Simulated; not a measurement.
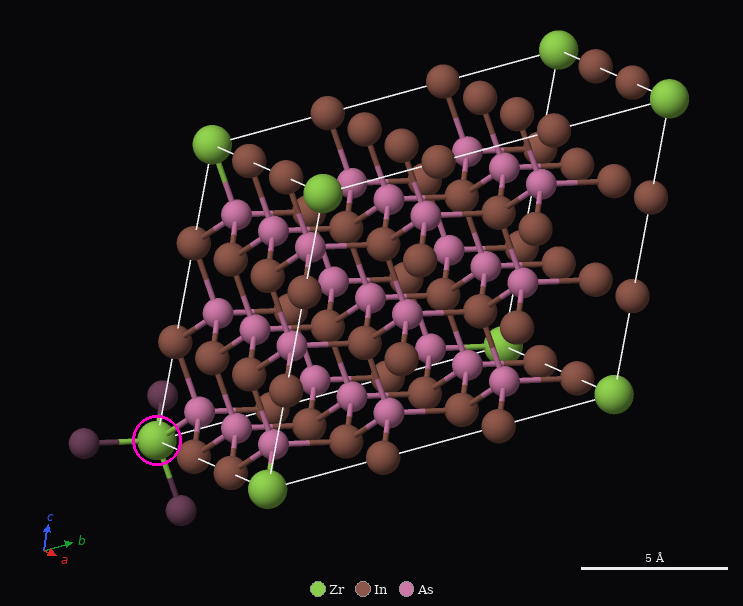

A ball-and-stick rendering, viewed slightly off an axis. The edges of the simulation cell are marked. The neighbours of the ringed atom that lie outside the box are added in fainter colours.

The bonds drawn are As–In up to 3.29 Å, As–Zr up to 3.29 Å (cut-off distances).

The composition is ZrIn₂₆As₂₇.

> What are the neighbours of In?

Each In has four As in a tetrahedral arrangement at about 2.6 Å.

> What is the environment of the ringed atom?

It is the only zirconium atom in the cell, bonded to four As in a tetrahedral arrangement at about 2.6 Å.

> How do the bonded atoms link up through the crystal?

The bonds build a three-dimensional framework.

Provenance: a structure as deposited in the Crystallography Open Database, repeated into a supercell with a point defect put in. Earlier steps of the study may have refined or changed the cell and positions. The program was used for an electronic-structure calculation on it.

At this level of theory the cell isn't at rest (compressed, at 4 GPa), so its distances can differ from those at equilibrium, the more so the softer the solid.

Time and hardware: a run of the calculation behind this (54 atoms in its input) took 1.7 min of wall time on 4 threads of Arm Neoverse V1, with a peak memory of 6.4 GiB. The command was `dft run input.yaml --threads 4 --pin off --max-ram 8192MiB --backend cpu --events-out ev --progress --plain --runs-dir out`. The host was shared, and the program was a development build.
